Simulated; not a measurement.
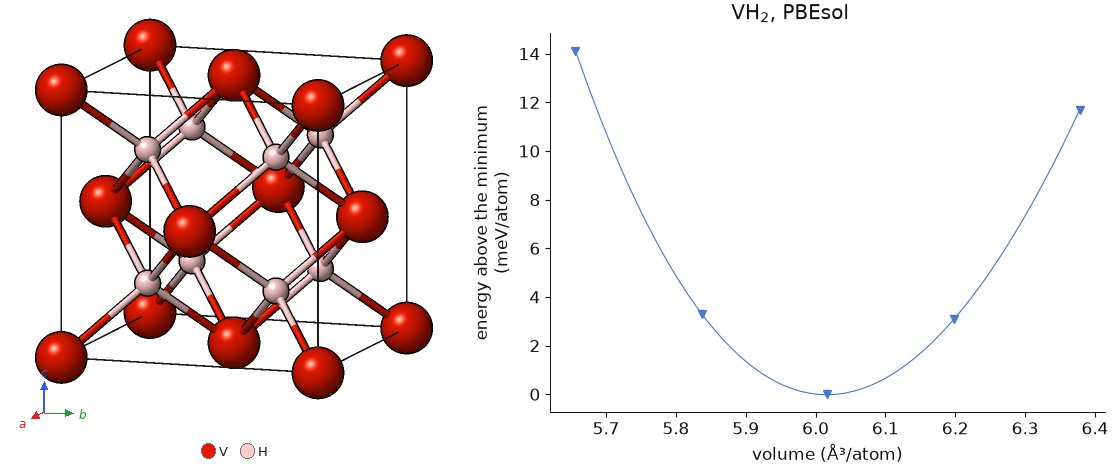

The figure shows the energy above the minimum against volume for VH₂, space group Fm-3m (No. 225). The conventional cell is drawn beside the plot.

Structure:
```xyz
3
Lattice="0.0000 2.0821 2.0821 2.0821 0.0000 2.0821 2.0821 2.0821 0.0000" Properties=species:S:1:pos:R:3 pbc="T T T"
V     0.0000    0.0000    0.0000
H     1.0410    1.0410    1.0410
H     3.1231    3.1231    3.1231
```

Method: third-order Birch-Murnaghan fit to density functional energies at scaled volumes of the given relaxed cell, shape and atoms relaxed at each volume (as far as symmetry leaves them free); energies count from the fitted minimum; plane waves with PAW datasets, Γ-centred k mesh. Level: PBEsol, no spin polarisation.

- wave cutoff: 420 eV
- k mesh: 18×18×18
- occupations: Gaussian
- smearing width: 0.1 eV

From this curve and the settings, what does the calculation give for the pressure at the same points?

The pressure falls from 13.29 GPa at volume 5.656 Å³/atom to −9.85 GPa at 6.378 Å³/atom, and changes sign near 6.02 Å³/atom.

```csv
volume (Å³/atom),pressure (GPa)
5.656,13.29
5.837,6.14
6.017,0.00
6.198,-5.29
6.378,-9.85
```

Wall times with 3 atoms in the input, where recorded: PBEsol single point (4 runs), 2.4 to 3.9 s each on one thread of Arm Neoverse V1; PBEsol cell relaxation, 5.1 s on one thread of Intel Xeon 6975P-C (Granite Rapids). This isn't a like-for-like benchmark. The hosts were shared, and the program was a development build.
